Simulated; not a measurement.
A structure file:

```cif
data_structure
_symmetry_space_group_name_H-M 'P 1'
_symmetry_Int_Tables_number 1
_cell_length_a 3.1003
_cell_length_b 3.1003
_cell_length_c 14.3844
_cell_angle_alpha 90.000
_cell_angle_beta 90.000
_cell_angle_gamma 90.000
_cell_volume 138.26
loop_
_atom_site_label
_atom_site_type_symbol
_atom_site_fract_x
_atom_site_fract_y
_atom_site_fract_z
_atom_site_occupancy
Al1 Al 0.00000 0.00000 0.00000 1
Al2 Al 0.50000 0.50000 0.30599 1
Al3 Al 0.00000 0.00000 0.19401 1
Ru1 Ru 0.50000 0.50000 0.10578 1
Ru2 Ru 0.00000 0.00000 0.39422 1
Al4 Al 0.50000 0.50000 0.50000 1
Al5 Al 0.00000 0.00000 0.80599 1
Al6 Al 0.50000 0.50000 0.69401 1
Ru3 Ru 0.00000 0.00000 0.60578 1
Ru4 Ru 0.50000 0.50000 0.89422 1
```

### What crystal do these data define?

The stoichiometry is Al₃Ru₂. The symmetry is that of I4/mmm (No. 139), on a body-centred tetragonal lattice. Atoms per cell: 10 (6 Al, 4 Ru). Counting contacts within bonding distance, the coordination numbers are Al 9 to 10 (mean 9.3) and Ru 8. Not all metal-metal contacts are counted.

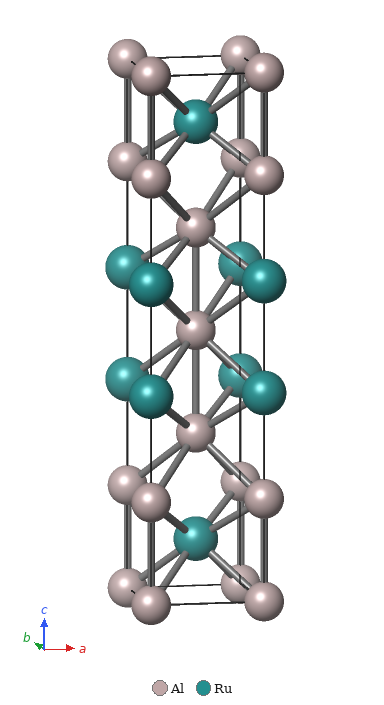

Shown here is a ball-and-stick view of the crystal, taken slightly off an axis. Thin lines show the conventional unit cell, with boundary atoms drawn in all their periodic places. Colours: aluminium light grey, ruthenium teal.

The initial geometry was a structure listed in the Materials Project. Earlier steps of the study may have refined or changed the cell and positions. It was run through an electronic-structure code as a DFT input.

A run of the PBE single point behind this (5 atoms in its input) took 13 s of wall time on one thread of Intel Xeon Platinum 8559C (Emerald Rapids), with a peak memory of 0.76 GiB. Launch command: `dft run input.yaml --threads 1 --pin off --max-ram 3072MiB --backend cpu --events-out ev --progress --plain --runs-dir out`. The host was shared, and the program was a development build.
